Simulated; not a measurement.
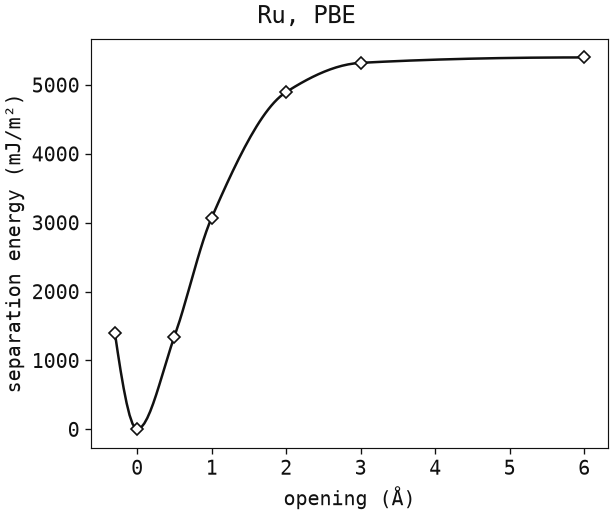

The picture above shows the separation energy against opening for Ru, space group P6_3/mmc (No. 194).

Starting cell:
```
CELL_PARAMETERS angstrom
-2.72003 0.00000 0.00000
-1.36001 -2.35561 0.00000
0.00000 0.00000 12.89031
ATOMIC_POSITIONS crystal
Ru 0.33333 0.33333 0.91668
Ru 0.33333 0.33333 0.25002
Ru 0.33333 0.33333 0.58335
Ru 0.66667 0.66667 0.08335
Ru 0.66667 0.66667 0.41668
Ru 0.66667 0.66667 0.75002
```

Computed with an electronic-structure code: rigid opening of a crystal across a plane by lengthening cell vector c along the normal, one cut a cell, unrelaxed, by plane-wave density functional theory with PAW datasets, free energies less that of the undisturbed cell; scalar-relativistic. Level: PBE, no spin polarisation.

| setting | value |
| --- | --- |
| wave cutoff | 420 eV |
| k mesh | 25×25×5 |
| occupations | Gaussian |
| smearing width | 0.15 eV |
| k shift | (0, 0, 0) (mesh steps) |
| start | relaxed |
| height of the cut | 0 (fraction of cell vector c) |

From this curve and the settings, what does the calculation give for the traction at the same points?

The traction goes from −113 GPa at opening −0.3 Å to 0 GPa at 6.0 Å, not monotonically, with a high of 37 GPa at 0.5 Å.

```
opening (Å)  traction (GPa)
       -0.3            -113
        0.0               0
        0.5              37
        1.0              30
        2.0               9
        3.0               2
        6.0               0
```

Run times: 7 of the runs behind this (PBE single point; inputs of 6 atoms) took 11 to 34 s of wall time each (median 23 s), on 2 threads of Intel Xeon Platinum 8488C (Sapphire Rapids). Launch command: `dft run input.yaml --threads 2 --pin off --max-ram 5120MiB --backend cpu --events-out ev --progress --plain --runs-dir out`. The hosts were shared, and the program was a development build.
